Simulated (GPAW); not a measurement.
# BN (Fmm2) in GPAW: convergence with k mesh

Aim: find how far k mesh must go before the results for BN settle, at PBE. This setting moves, with any that are tied to it; all else stays.

Program: GPAW 26.7.0. These are calculated values, not measurements. Logs are shortened: lines on timing, memory, paths and dates and some standing lists are left out, and cuts for length are marked. The log counts tension as positive stress, the text compression.

### Step 1. The crystal as given

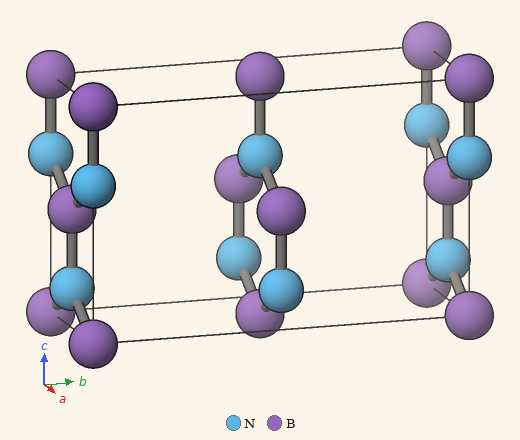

The structure, seen slightly off an axis (nitrogen blue, boron purple).

Measurements of this composition are mostly on another form, of space group No. 194.

### Step 2. With k mesh 3 × 3 × 3

run.py reads:

```python
from ase.dft.bandgap import bandgap
from ase.io import read, write
from ase.units import GPa
from gpaw import GPAW, PW, setup_paths

setup_paths.insert(0, '.')

atoms = read('POSCAR')

calc = GPAW(mode=PW(800),
            xc='PBE',
            kpts={'size': (3, 3, 3), 'gamma': True},
            occupations={'name': 'fermi-dirac', 'width': 0.05},
            setups={'B': 'jth', 'N': 'jth'},
            nbands=-7,
            convergence={'density': 1e-05, 'energy': 1e-05},
            maxiter=100,
            txt='gpaw.txt')
atoms.calc = calc
energy = atoms.get_potential_energy()
forces = atoms.get_forces()
stress = atoms.get_stress()
calc.write('gs.gpw')
write('result.traj', atoms)
print(f'Energy: {energy:.6f} eV')
print('Forces (eV/A):')
print(forces.round(4))
print('Stress (GPa):', (stress / GPa).round(3))
print('Fermi level:', round(calc.get_fermi_level(), 4), 'eV')
print(f'Gap: {bandgap(calc)[0]:.4f} eV, direct: {bandgap(calc, direct=True)[0]:.4f} eV')
```

POSCAR reads:

```
BN
1.0
    0.0000000000      3.4953158300      2.1660912400
    1.2516321000      0.0000000000      2.1660912400
    1.2516321000      3.4953158300      0.0000000000
N B
1 1
Direct
    0.6666513400      0.6666513400      0.3333486600
    0.0000486500      0.0000486500      0.9999513500
```

Potentials or basis: JTH PAW 2.0, PBE, pw.

On the command line:

```
> OMP_NUM_THREADS=1 python run.py
```

Wall time 4.9 s (1 thread of Arm Neoverse V2, shared host); peak memory 0.15 GiB.

Results:

| Quantity | Value |
| --- | --- |
| Free energy | -17.5096 eV |
| Pressure | 2.3 GPa |
| Largest force | 0.007 eV/Å |
| Band gap on the k mesh | 4.29 eV, indirect (least direct gap 4.49 eV) |

### Step 3. With k mesh 4 × 4 × 4

run.py: that of step 2 with these lines changed.

```diff
@@ -11,3 +11,3 @@
             xc='PBE',
-            kpts={'size': (3, 3, 3), 'gamma': True},
+            kpts={'size': (4, 4, 4), 'gamma': True},
             occupations={'name': 'fermi-dirac', 'width': 0.05},
```

POSCAR is that of step 2.

Potentials or basis: JTH PAW 2.0, PBE, pw.

On the command line:

```
> OMP_NUM_THREADS=1 python run.py
```

It took 8.1 s on 1 thread of Arm Neoverse V2, shared host; peak memory 0.15 GiB.

Results:

```yaml
Free_energy: -17.5982 eV
Pressure: 2.3 GPa
Largest_force: 0.012 eV/Å
Band_gap_on_the_k_mesh: 4.37 eV, indirect (least direct gap 5.30 eV)
```

### Step 4. With k mesh 5 × 5 × 5

run.py: that of step 3 with these lines changed.

```diff
@@ -11,3 +11,3 @@
             xc='PBE',
-            kpts={'size': (4, 4, 4), 'gamma': True},
+            kpts={'size': (5, 5, 5), 'gamma': True},
             occupations={'name': 'fermi-dirac', 'width': 0.05},
```

POSCAR is that of step 3.

On the command line:

```
> OMP_NUM_THREADS=1 python run.py
```

It took 11 s on 1 thread of Arm Neoverse V2, shared host; peak memory 0.15 GiB.

Results:

```
Free energy            : -17.6077 eV
Pressure               : 2.5 GPa
Largest force          : 0.012 eV/Å
Band gap on the k mesh : 4.28 eV, indirect (least direct gap 4.97 eV)
```

### Step 5. With k mesh 7 × 7 × 7

run.py: that of step 4 with these lines changed.

```diff
@@ -11,3 +11,3 @@
             xc='PBE',
-            kpts={'size': (5, 5, 5), 'gamma': True},
+            kpts={'size': (7, 7, 7), 'gamma': True},
             occupations={'name': 'fermi-dirac', 'width': 0.05},
```

POSCAR is that of step 4.

On the command line:

```
> OMP_NUM_THREADS=1 python run.py
```

Wall time 23 s (1 thread of Arm Neoverse V2, shared host); peak memory 0.16 GiB.

It converged, with:

* Free energy: -17.6150 eV
* Pressure: 2.4 GPa
* Largest force: 0.011 eV/Å
* Band gap on the k mesh: 4.16 eV, indirect (least direct gap 5.02 eV)

### Step 6. With k mesh 8 × 8 × 8

run.py: that of step 5 with these lines changed.

```diff
@@ -11,3 +11,3 @@
             xc='PBE',
-            kpts={'size': (7, 7, 7), 'gamma': True},
+            kpts={'size': (8, 8, 8), 'gamma': True},
             occupations={'name': 'fermi-dirac', 'width': 0.05},
```

POSCAR is that of step 5.

Potentials or basis: JTH PAW 2.0, PBE, pw.

On the command line:

```
> OMP_NUM_THREADS=1 python run.py
```

Wall time 33 s (1 thread of Arm Neoverse V2, shared host); peak memory 0.17 GiB.

It converged, with:

| Item | Value |
| --- | --- |
| Free energy | -17.6151 eV |
| Pressure | 2.4 GPa |
| Largest force | 0.010 eV/Å |
| Band gap on the k mesh | 3.82 eV, indirect (least direct gap 4.79 eV) |

### Step 7. With k mesh 10 × 10 × 10

run.py: that of step 6 with these lines changed.

```diff
@@ -11,3 +11,3 @@
             xc='PBE',
-            kpts={'size': (8, 8, 8), 'gamma': True},
+            kpts={'size': (10, 10, 10), 'gamma': True},
             occupations={'name': 'fermi-dirac', 'width': 0.05},
```

POSCAR is that of step 6.

On the command line:

```
> OMP_NUM_THREADS=1 python run.py
```

It took 57 s on 1 thread of Arm Neoverse V2, shared host; peak memory 0.2 GiB.

It converged, with:

```yaml
Free_energy: -17.6152 eV
Pressure: 2.4 GPa
Largest_force: 0.010 eV/Å
Band_gap_on_the_k_mesh: 3.90 eV, indirect (least direct gap 4.74 eV)
```

### Step 8. With k mesh 11 × 11 × 11

run.py: that of step 7 with these lines changed.

```diff
@@ -11,3 +11,3 @@
             xc='PBE',
-            kpts={'size': (10, 10, 10), 'gamma': True},
+            kpts={'size': (11, 11, 11), 'gamma': True},
             occupations={'name': 'fermi-dirac', 'width': 0.05},
```

POSCAR is that of step 7.

On the command line:

```
> OMP_NUM_THREADS=1 python run.py
```

Run time: 74 s. Hardware: 1 thread of Arm Neoverse V2, shared host; peak memory 0.21 GiB.

The run converged. Its results:

```yaml
Free_energy: -17.6152 eV
Pressure: 2.4 GPa
Largest_force: 0.010 eV/Å
Band_gap_on_the_k_mesh: 3.86 eV, indirect (least direct gap 4.70 eV)
```

### Step 9. With k mesh 14 × 14 × 14

run.py: that of step 8 with these lines changed.

```diff
@@ -11,3 +11,3 @@
             xc='PBE',
-            kpts={'size': (11, 11, 11), 'gamma': True},
+            kpts={'size': (14, 14, 14), 'gamma': True},
             occupations={'name': 'fermi-dirac', 'width': 0.05},
```

POSCAR is that of step 8.

Potentials or basis: JTH PAW 2.0, PBE, pw.

On the command line:

```
> OMP_NUM_THREADS=1 python run.py
```

Run time: 2.3 min. Hardware: 1 thread of Arm Neoverse V2, shared host; peak memory 0.28 GiB.

The run converged. Its results:

- Free energy: -17.6152 eV
- Pressure: 2.4 GPa
- Largest force: 0.010 eV/Å
- Band gap on the k mesh: 3.77 eV, indirect (least direct gap 4.66 eV)

### Step 10. With k mesh 17 × 17 × 17

run.py: that of step 9 with these lines changed.

```diff
@@ -11,3 +11,3 @@
             xc='PBE',
-            kpts={'size': (14, 14, 14), 'gamma': True},
+            kpts={'size': (17, 17, 17), 'gamma': True},
             occupations={'name': 'fermi-dirac', 'width': 0.05},
```

POSCAR is that of step 9.

Potentials or basis: JTH PAW 2.0, PBE, pw.

On the command line:

```
> OMP_NUM_THREADS=1 python run.py
```

gpaw.txt:

```text
__  _  _
 | _ |_)|_||  |
 |__||  | ||/\| - 26.7.0

Input parameters:
  mode=PW(ecut=800.0),
  convergence={'density': 1e-05, 'energy': 1e-05},
  kpts=MonkhorstPack(size=(17, 17, 17), gamma=True),
  maxiter=100,
  nbands=-7,
  occupations=Occupations(name='fermi-dirac', width=0.05),
  setups={'B': 'jth', 'N': 'jth'},
  xc=XC(name='PBE')

Diagonalizing LCAO Hamiltonian
Converting LCAO to pw mode

       N

       B

Atoms  # Å, Bohr magnetons
|   | symbol |        x |        y |        z |    initial magnetic moments |
|---|--------|----------|----------|----------|-----------------------------|
| 0 |      N | 1.251632 | 3.495316 | 2.888055 | ( 0.0000,  0.0000,  0.0000) |
| 1 |      B | 1.251632 | 3.495316 | 0.000211 | ( 0.0000,  0.0000,  0.0000) |

Unit cell  # Å
| periodic |        x |        y |        z |  lengths |    angles |
|----------|----------|----------|----------|----------|-----------|
|      yes | 0.000000 | 3.495316 | 2.166091 | 4.112078 | 80.289625 |
|      yes | 1.251632 | 0.000000 | 2.166091 | 2.501706 | 36.845822 |
|      yes | 1.251632 | 3.495316 | 0.000000 | 3.712656 | 62.864553 |

Number of symmetries: 4
Symmetry operations  # r_c * U_cc + t_c -> r_c
|   | kind |            matrix            |
|---|------|------------------------------|
| 0 |  σ   |  1, 0, 0,  1, 0,-1,  1,-1, 0 |
| 1 |  E   |  1, 0, 0,  0, 1, 0,  0, 0, 1 |
| 2 |  C2  |  0, 1,-1,  1, 0,-1,  0, 0,-1 |
| 3 |  σ   |  0, 1,-1,  0, 1, 0, -1, 1, 0 |

BZ-sampling:
  Number of BZ points: 4913
  Number of IBZ points: 729

  Monkhorst-Pack size: [17, 17, 17]
  Monkhorst-Pack shift: [0, 0, 0]

K-points  # in reciprocal-cell coordinates
|     |                                coordinates |     weight |
|-----|--------------------------------------------|------------|
|   0 | (  0.00000000,   0.00000000,   0.00000000) | 0.00020354 |
|   1 | (  0.00000000,   0.05882353,   0.05882353) | 0.00040708 |
|   2 | (  0.00000000,   0.11764706,   0.11764706) | 0.00040708 |
|   3 | (  0.00000000,   0.17647059,   0.17647059) | 0.00040708 |
|   4 | (  0.00000000,   0.23529412,   0.23529412) | 0.00040708 |
|   5 | (  0.00000000,   0.29411765,   0.29411765) | 0.00040708 |
|   6 | (  0.00000000,   0.35294118,   0.35294118) | 0.00040708 |
|   7 | (  0.00000000,   0.41176471,   0.41176471) | 0.00040708 |
|   8 | (  0.00000000,   0.47058824,   0.47058824) | 0.00040708 |
|   9 | (  0.05882353,  -0.47058824,  -0.47058824) | 0.00081417 |
| ... |                                            |            |
| 728 | (  0.47058824,   0.47058824,   0.47058824) | 0.00162833 |

Plane wave coefficients: 992
Cutoff: 800.0 eV

Spin-components: 1 (collinear spins)
Bands:           11
Projectors:      8
Spin-degeneracy: 2
Datatype:        complex128

Parallelization:
  kpt:    1
  domain: 1
  band:   1

Density:
  Valence electrons: 8.0
  Components: 1
  Grid points: [27 27 27]
  Charge: 0.0  # |e|

Potential:
  Grid points: [27 27 27]

species:
  N:
    name:    Nitrogen
    Z:       7.0
    valence: 5
    core:    2
    charge:  0.0  # [|e|]
    compensation charges:
      type: sinc
      rc: 0.53  # [Å]
      lmax: 2
    cutoffs:
      filter: 0.64  # [Å]
      core: 0.98  # [Å]
    projectors
    | kind |    occ | energy [eV] | rcut [Å] |
    |------|--------|-------------|----------|
    |   2s |  2.000 |     -18.583 |    0.585 |
    |    s |        |      27.211 |    0.585 |
    |   2p |  3.000 |      -7.090 |    0.638 |
    |    p |        |      29.933 |    0.585 |

    Using partial waves for N as LCAO basis

  B:
    name:    Boron
    Z:       5.0
    valence: 3
    core:    2
    charge:  0.0  # [|e|]
    compensation charges:
      type: sinc
      rc: 0.74  # [Å]
      lmax: 2
    cutoffs:
      filter: 0.90  # [Å]
      core: 1.43  # [Å]
    projectors
    | kind |    occ | energy [eV] | rcut [Å] |
    |------|--------|-------------|----------|
    |   2s |  2.000 |      -9.443 |    0.794 |
    |    s |        |      40.817 |    0.794 |
    |   2p |  1.000 |      -3.607 |    0.903 |
    |    p |        |      40.817 |    0.903 |

    Using partial waves for B as LCAO basis

Reference energy: -2151.229806  # eV

eigensolver:
  PPCG
  Converge bands: occupied
  niter=2

density mixing:
  MSR1-Mixer
  Pratt-step length: 0.05
  Maximum mixing coefficient: 0.75
  Old densities: 10
  SVD Regularization: 0.005
  Good broyden scale: 1.0
  Trust region scale: 1.0
  Backstep threshold: 4.0
  History deletion threshold: 6.0
  Fourier metric: weight=20.0, sigma=0.015

occupation numbers:
  Fermi-Dirac:
    width: 0.0500  # eV

poisson solver:
  ecut: 6400.0  # eV

xc functional:
  name: PBE with 2 nearest neighbor stencil

convergence criteria:
- Maximum integral of absolute [dens]ity change: 1e-05 electrons / valence electron
- Maximum [total energy] change in last 3 cyles: 1e-05 eV / valence electron
- Maximum integral of absolute [eigenst]ate change: 4e-08 eV^2 / valence electron
maximum number of iterations: 100

SCF iterations
|iter     | |      energy | eigst |  dens |
|---------|-|-------------|-------|-------|
|iter:   1| |  -19.214504 | +0.30 |       |
|iter:   2| |  -18.879856 | -1.61 | -0.64 |
|iter:   3| |  -17.621592 | -0.88 | -0.69 |
|iter:   4| |  -17.613038 | -2.40 | -1.36 |
|iter:   5| |  -17.614818 | -3.29 | -1.75 |
|iter:   6| |  -17.615153 | -4.64 | -2.34 |
|iter:   7| |  -17.615156 | -6.33 | -3.43 |
|iter:   8| |  -17.615157c| -7.70c| -3.95 |
|iter:   9| |  -17.615157c| -8.75c| -5.34c|

Converged in 9 steps
Energy contributions relative to reference atoms: (reference = -2151.229806)

Energy contributions:
  Kinetic:          17.140730
  Coulomb:         -17.224128
  Zero:             -0.041668
  External:          0.000000
  Xc:              -17.490091
  Entropy:          -0.000000
  Spinorbit:         0.000000
  ----------------------------
  Free energy:     -17.615157
  Extrapolated:    -17.615157

dipole moment: (0.000033, 0.000092, -5.786413)  # |e|*Ang

Fermi level: 3.859
Eigenvalues  # (at kpt = [0.000, 0.000, 0.000])
| band index |      eig [eV] | occ [0-2] |
|------------|---------------|-----------|
|          0 |       -14.947 |     2.000 |
|          1 |        -1.557 |     2.000 |
|          2 |         1.515 |     2.000 |
|          3 |         1.522 |     2.000 |
|          4 |         7.807 |     0.000 |
|          5 |        14.437 |     0.000 |
|          6 |        14.496 |     0.000 |
|          7 |        15.887 |     0.000 |
|          8 |        17.334 |     0.000 |
|          9 |        28.531 |     0.000 |
|         10 |        29.682 |     0.000 |

Gap: 3.805 eV
Transition (v -> c):
  (s=0, k=686, n=3, [0.47, 0.35, -0.18]) -> (s=0, k=8, n=4, [0.00, 0.47, 0.47])
Direct/indirect transitions are different
Direct gap: 4.626 eV
Transition at: (s=0, k=28, n=3, [0.06, 0.35, 0.35])

Forces  # eV/Ang
|       x |       y |        z |
|---------|---------|----------|
| 0.00000 | 0.00000 | -0.01038 |  # N    0
| 0.00000 | 0.00000 |  0.01038 |  # B    1

Stress tensor  # eV/Ang^3
|         x |         y |         z |
|-----------|-----------|-----------|
| -0.019257 |  0.000000 |  0.000000 |
|  0.000000 | -0.006491 |  0.000000 |
|  0.000000 |  0.000000 | -0.019566 |

# Writing to gs.gpw (mode='')
```

Run time: 4.1 min. Hardware: 1 thread of Arm Neoverse V2, shared host; peak memory 0.39 GiB.

What came out:

```
Free energy            : -17.6152 eV
Pressure               : 2.4 GPa
Largest force          : 0.010 eV/Å
Band gap on the k mesh : 3.80 eV, indirect (least direct gap 4.63 eV)
```

### Step 11. Result

| k mesh | energy less the tightest run, at zero smearing (meV/atom) | pressure (GPa) | largest force (eV/Å) | gap on the mesh (eV) | SCF cycles | CPU time (s) | peak memory (GiB) |
| --- | --- | --- | --- | --- | --- | --- | --- |
| 3 × 3 × 3 | 52.77 | 2.32 | 0.007 | 4.288 | 9 | 4.9 | 0.15 |
| 4 × 4 × 4 | 8.47 | 2.30 | 0.012 | 4.368 | 9 | 8.1 | 0.15 |
| 5 × 5 × 5 | 3.75 | 2.47 | 0.012 | 4.281 | 9 | 11 | 0.15 |
| 7 × 7 × 7 | 0.10 | 2.42 | 0.011 | 4.165 | 9 | 23 | 0.16 |
| 8 × 8 × 8 | 0.04 | 2.42 | 0.010 | 3.818 | 9 | 33 | 0.17 |
| 10 × 10 × 10 | 0.00 | 2.42 | 0.010 | 3.897 | 9 | 57 | 0.2 |
| 11 × 11 × 11 | 0.00 | 2.42 | 0.010 | 3.859 | 9 | 74 | 0.21 |
| 14 × 14 × 14 | 0.00 | 2.42 | 0.010 | 3.773 | 9 | 140 | 0.28 |
| 17 × 17 × 17 | 0.00 | 2.42 | 0.010 | 3.805 | 9 | 240 | 0.39 |

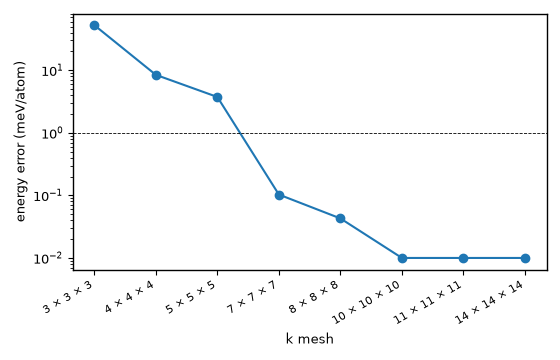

Size of the energy error against the tightest run, which is left out; errors under 0.01 meV/atom are drawn at 0.01, and the dashed line marks 1 meV/atom.

Against the tightest run, the energy stays within 1 meV/atom from 7 × 7 × 7 on; the pressure stays within 0.1 GPa from 5 × 5 × 5 on; the largest force stays within 0.005 eV/Å from 3 × 3 × 3 on. Not settled before the last step: the gap on the mesh (to 0.01 eV). Meshes of other sizes hit other points, so gaps and Fermi surfaces needn't settle smoothly. The tightest run that finished is the yardstick and may itself not be fully converged.

Caveats: the program truncates these outside data sets; an odd mesh through Γ misses points on the zone boundary, where band edges often lie; the program warned that so skewed a cell can give wrong results.
